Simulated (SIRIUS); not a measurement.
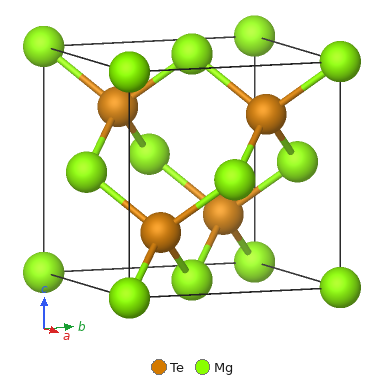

System: MgTe, space group F-43m (No. 216). The picture shows the conventional cell.

Starting cell:
```
CELL_PARAMETERS angstrom
0.00000 3.23200 3.23200
3.23200 0.00000 3.23200
3.23200 3.23200 0.00000
ATOMIC_POSITIONS crystal
Te 0.25000 0.25000 0.25000
Mg 0.00000 0.00000 0.00000
```

Method: all-electron LAPW DFT, no spin polarisation; energies at scaled volumes of the given cell, shape and fractions fixed, counted from the fit's minimum, third-order Birch-Murnaghan fit (SIRIUS 7.12.0). Level: PBEsol.

```
         setting                                                              value
          k mesh                                                              7×7×7
     occupations                                                        Fermi–Dirac
  smearing width                                                            0.05 eV
      potentials                                               all electron FP LAPW
program settings  basis apw+lo standard, gk cutoff 3.41 1/bohr, pw cutoff 20 1/bohr
```

Describe the result: the energy against volume. The volume takes the values 31.74, 32.41, 33.09, 33.76, 34.44, 35.11, 35.79 Å³/atom.

A third-order Birch–Murnaghan fit gives V0 = 33.34 Å³/atom, B0 = 36.8 GPa and B′ = 5.0. The energy is 9.78 meV/atom at volume 31.74 Å³/atom and 17.79 meV/atom at 35.79 Å³/atom; the lowest computed point is at volume 33.09 Å³/atom (0.11 meV/atom), in a single well.

```json
{"volume (Å³/atom)": "31.74", "energy (meV/atom)": "9.78"}
{"volume (Å³/atom)": "32.41", "energy (meV/atom)": "3.29"}
{"volume (Å³/atom)": "33.09", "energy (meV/atom)": "0.11"}
{"volume (Å³/atom)": "33.76", "energy (meV/atom)": "0.61"}
{"volume (Å³/atom)": "34.44", "energy (meV/atom)": "3.83"}
{"volume (Å³/atom)": "35.11", "energy (meV/atom)": "9.77"}
{"volume (Å³/atom)": "35.79", "energy (meV/atom)": "17.79"}
```

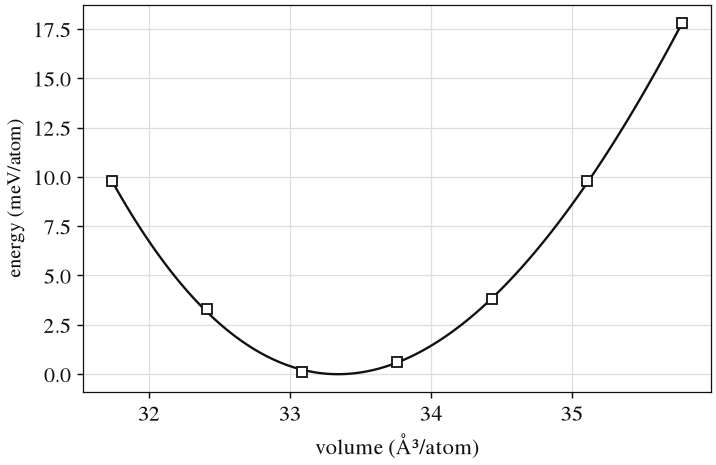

The PBEsol equation of state behind this (2 atoms in its input) took 5.1 min (wall time) on one thread of Arm Neoverse V2. The host was shared, so the time is rough.
